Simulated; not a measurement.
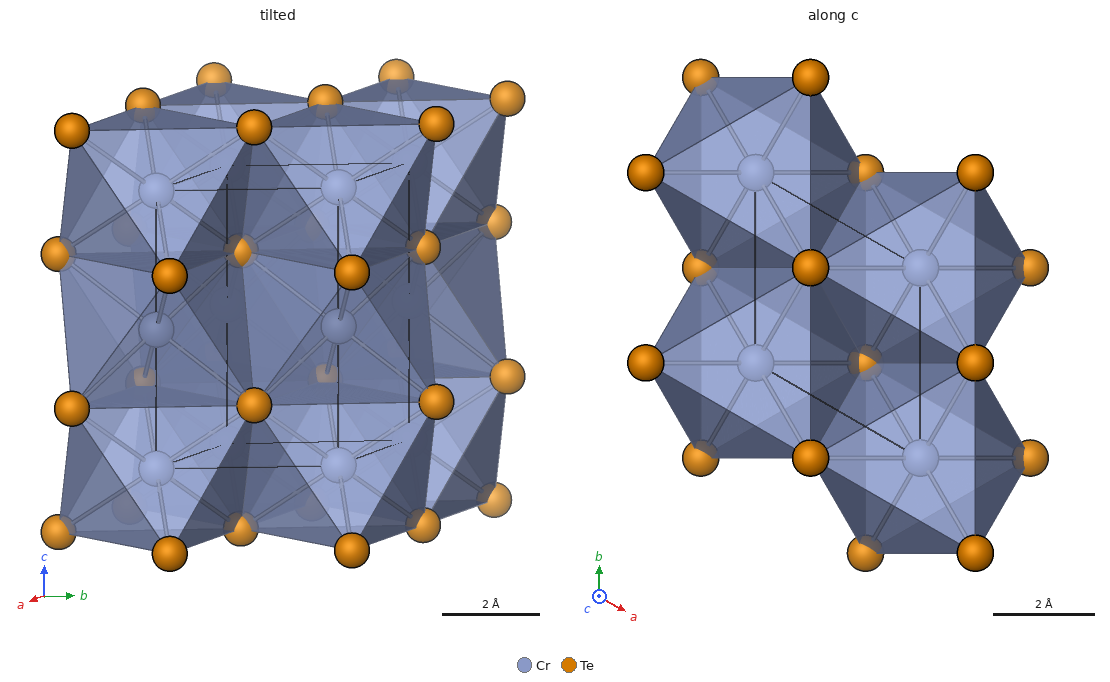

The image is a polyhedral drawing of a crystal, viewed slightly off an axis and along the c axis. One conventional unit cell is framed, with atoms on its boundary repeated. Some neighbours outside the box are added. Cell: a = 3.79 Å, b = 3.79 Å, c = 5.80 Å, α = 90.00°, β = 90.00°, γ = 120.00°.

About the cell: it is a structure as deposited in the Crystallography Open Database, and it is unrelaxed. It went into a calculation with the program.

Q: Explain the picture.

A: Chemical formula CrTe. It is primitive hexagonal, space group P6_3/mmc (No. 194). The structure type is nickel arsenide (NiAs) type. In the cell are 2 Cr, 2 Te, which makes 2 formula units. The polyhedra are CrTe6 octahedra; they share corners, edges and faces. The coordination shell of Cr holds six Te in an octahedral arrangement at about 2.6 Å. The Te atoms are each bonded to six Cr in a distorted trigonal prismatic arrangement at about 2.6 Å. Not all metal-metal contacts are counted.

Computed with DFT, PAW plane waves, PBE, spin-orbit. Settings: wavefunction cutoff 420 eV, k-points about 0.36 Å⁻¹ apart, Fermi-Dirac smearing of 0.1 eV, spinor wavefunctions.

Q: Which atoms carry magnetic moments in this run, and how do they order?

A: The state reached is ferromagnetic. Sizes: Cr 2.4 μB; net moment 11.1 μB in the run's cell of 8 atoms.

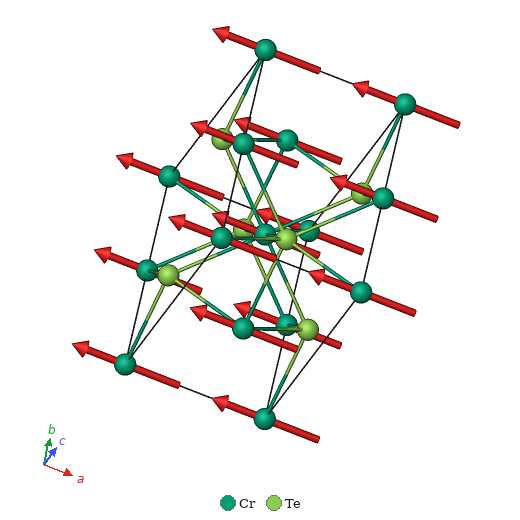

Site moments above 0.25 μB as arrows, small induced ones on non-metal atoms left out (red along the largest or up, blue against, purple across). The run's cell of 8 atoms is drawn in a reduced setting, so axes and origin can differ from the first picture.

Q: What does the calculation say: metal or gapped?

A: A metal: bands cross the Fermi level.

Q: What are the atomic charges by Bader's partition?

A: Cr +0.65 e; Te -0.65 e.

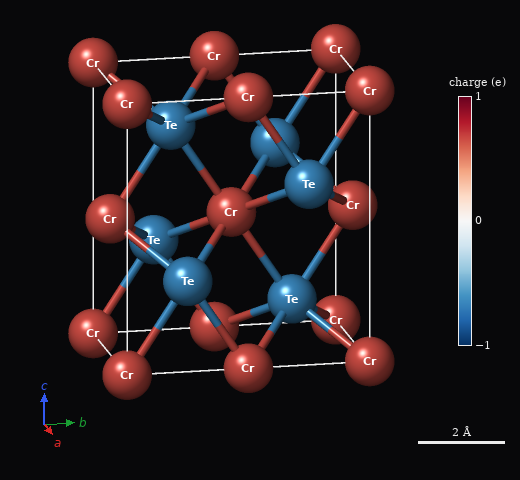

The atoms coloured by those charges. The run's cell of 8 atoms is drawn in a reduced setting, so axes and origin can differ from the first picture.

Q: Is this an equilibrium geometry for the method given?

A: No. All forces vanish to within 0.01 eV/Å. The pressure is 17.0 GPa, so the cell would expand.

Cost: the run behind this (8 atoms in its input) took 76 s on 4 threads (processor not recorded). The program was a development build.
